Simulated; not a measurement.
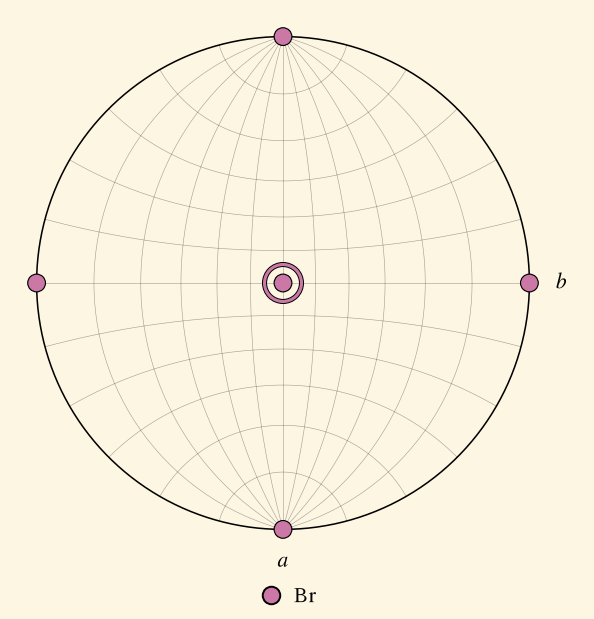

For KBr, coordinates from a relaxation with DFT, PBEsol, PAW with the program's default frozen-core files, scalar-relativistic: directions from one potassium atom at (0, 0, 0) to its bonded neighbours, in stereographic projection down c (filled: above the plane of the page or in it, open: below). Symmetry computed with spglib at a tolerance of 0.002 Å; standard conventional cell.

Neighbours are counted up to 3.94 Å for Br.

```cif
data_structure
_symmetry_space_group_name_H-M 'P 1'
_symmetry_Int_Tables_number 1
_cell_length_a 6.5510
_cell_length_b 6.5510
_cell_length_c 6.5510
_cell_angle_alpha 90.000
_cell_angle_beta 90.000
_cell_angle_gamma 90.000
_cell_volume 281.15
loop_
_atom_site_label
_atom_site_type_symbol
_atom_site_fract_x
_atom_site_fract_y
_atom_site_fract_z
_atom_site_occupancy
K1 K 0.00000 0.00000 0.00000 1
Br1 Br 0.50000 0.00000 0.00000 1
K2 K 0.00000 0.50000 0.50000 1
Br2 Br 0.50000 0.50000 0.50000 1
K3 K 0.50000 0.00000 0.50000 1
Br3 Br 0.00000 0.00000 0.50000 1
K4 K 0.50000 0.50000 0.00000 1
Br4 Br 0.00000 0.50000 0.00000 1
```

Q: How many neighbours are there, and at what angles?

A: 6: 6 Br at 3.28 Å. Angles between bonds: 90° (12×), 180° (3×).

Q: What is the site's symmetry in the crystal?

A: Point group m-3m (Oh), order 48: three fourfold axes, four threefold axes, six twofold axes, nine mirror planes, an inversion centre. In Fm-3m (No. 225) this is Wyckoff position 4a.

Cost: the run behind this (2 atoms in its input) needed 6.9 s of wall time on one thread of Arm Neoverse V1. Launch command: `dft run input.yaml --threads 1 --pin off --max-ram 2048MiB --backend cpu --events-out ev --progress --plain --runs-dir out`. The host was shared with other jobs. The program was a development build.
